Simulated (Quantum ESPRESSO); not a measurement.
**A series of single points on WTe₂**

System: WTe₂ (Pmn2₁, 12 atoms in the cell).
Method: Kohn-Sham DFT of a periodic cell, PBE, SSSP 1.3 efficiency PBE, no spin polarisation (Quantum ESPRESSO 7.5).

The 6 runs differ only in the geometry, by an even scaling of the cell at fixed fractional positions. The structure derives from an entry of the Crystallography Open Database.

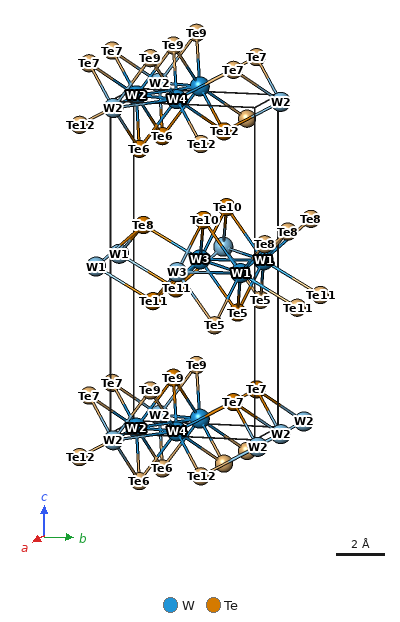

Figure 1. The structure of run 4 (ball-and-stick view of the cell of the calculation, seen slightly off an axis; neighbours outside the cell are drawn fainter; atoms are numbered from 1 in the order of the input).

**Input of run 4**
```
&CONTROL
  calculation = 'scf'
  prefix = 'pwscf'
  outdir = './tmp'
  pseudo_dir = './pseudo'
  tprnfor = .true.
  tstress = .true.
  disk_io = 'nowf'
/
&SYSTEM
  ibrav = 0
  nat = 12
  ntyp = 2
  ecutwfc = 55
  ecutrho = 440
  nbnd = 67
  occupations = 'smearing'
  smearing = 'fd'
  degauss = 0.00367493
/
&ELECTRONS
  conv_thr = 2.4d-09
  electron_maxstep = 120
  mixing_beta = 0.5
/
ATOMIC_SPECIES
W    183.8400 W_pbe_v1.2.uspp.F.UPF
Te   127.6000 Te_pbe_v1.uspp.F.UPF
CELL_PARAMETERS angstrom
   3.4960000000    0.0000000000    0.0000000000
   0.0000000000    6.2820000000    0.0000000000
   0.0000000000    0.0000000000   14.0700000000
ATOMIC_POSITIONS crystal
W      0.0000000000    0.9005000000    0.5000000000
W      0.5000000000    0.0995000000    0.0000000000
W      0.5000000000    0.5414000000    0.5149000000
W      0.0000000000    0.4586000000    0.0149000000
Te     0.5000000000    0.8002000000    0.3600000000
Te     0.0000000000    0.1998000000    0.8600000000
Te     0.0000000000    0.8517000000    0.1107000000
Te     0.5000000000    0.1483000000    0.6107000000
Te     0.5000000000    0.3559000000    0.1551000000
Te     0.0000000000    0.6441000000    0.6551000000
Te     0.0000000000    0.2941000000    0.4035000000
Te     0.5000000000    0.7059000000    0.9035000000
K_POINTS automatic
8 5 2 0 0 0
```

Command:
```bash
OMP_NUM_THREADS=1 mpirun -n 2 pw.x -nk 2 -in pw.in > pw.out
```

Run 5 differs from it as follows:
```diff
-   3.4960000000    0.0000000000    0.0000000000
-   0.0000000000    6.2820000000    0.0000000000
-   0.0000000000    0.0000000000   14.0700000000
+   3.5191529926    0.0000000000    0.0000000000
+   0.0000000000    6.3236038615    0.0000000000
+   0.0000000000    0.0000000000   14.1631815235
```

**Results, with one run withheld**

| run | volume per atom (Å³) | free energy per atom, from the lowest run given (meV) | pressure (GPa) |
| --- | --- | --- | --- |
| 1 | 24.205 | 78.41 | 11.64 |
| 2 | 24.720 | 45.95 | 8.59 |
| 3 | 25.235 | 22.78 | 5.85 |
| 4 | 25.750 | 7.96 | 3.39 |
| 5 | 26.265 | ? | ? |
| 6 | 26.780 | 0.00 | −0.79 |

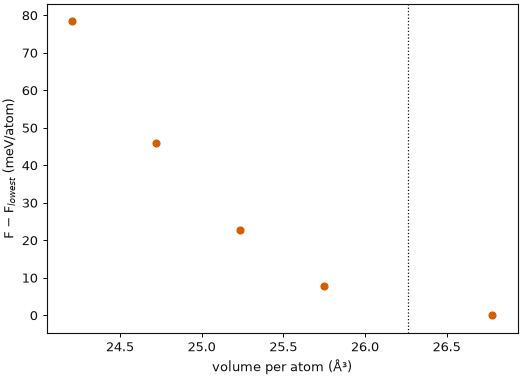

Figure 2. Free energy per atom of the runs given; the dotted line marks run 5.

What should run 5 give?

A cubic polynomial in V^(−2/3) (the Birch–Murnaghan form), fitted to the 5 runs given, misses them by under 0.01 meV per atom. With x = V^(−2/3) − 0.11600 Å⁻², it reads F = 20.085 + 11199 x + 1.5351e+06 x² + 3.5241e+06 x³ (meV per atom). At run 5 it gives 0.62 meV per atom, and the run itself gives 0.62. The slope of the fit gives a pressure −dF/dV of 1.20 GPa there, and the run prints 1.18 GPa. The fit has its minimum at 26.570 Å³ per atom, where V d²F/dV² gives 101 GPa. Cell shape and fractional positions are held, so this is the stiffness under even scaling; the relaxed bulk modulus wasn't computed and can be far lower in a crystal of layers, chains or molecules like this one.

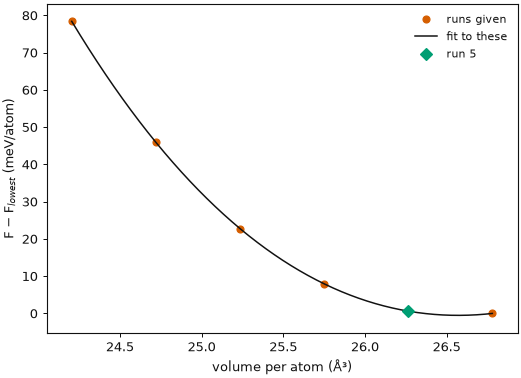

Figure 3. The fit and the withheld run.

**Some lines of the output (run 5)**
```
[...]
     total energy              =    -848.60516934 Ry
     total energy              =    -848.61073339 Ry
     total energy              =    -848.61216734 Ry
     total energy              =    -848.61297245 Ry
     total energy              =    -848.61323644 Ry
     total energy              =    -848.61330447 Ry
     total energy              =    -848.61330856 Ry
     total energy              =    -848.61330992 Ry
     total energy              =    -848.61331017 Ry
     the Fermi energy is     9.9692 ev
!    total energy              =    -848.61331019 Ry
     The total energy is F=E-TS. E is the sum of the following terms:
     Computing stress (Cartesian axis) and pressure
          total   stress  (Ry/bohr**3)                   (kbar)     P=       11.84
```

Notes on the run: negative rho. Spin–orbit coupling is left out, which matters for W.

Run times: 6 timed runs behind this (PBE single point; inputs of 12 atoms) needed 5.6 to 6.3 min of wall time each (median 5.9 min), on 2 MPI ranks of Intel Xeon 6975P-C (Granite Rapids). The hosts were shared with other jobs, which can slow a run.
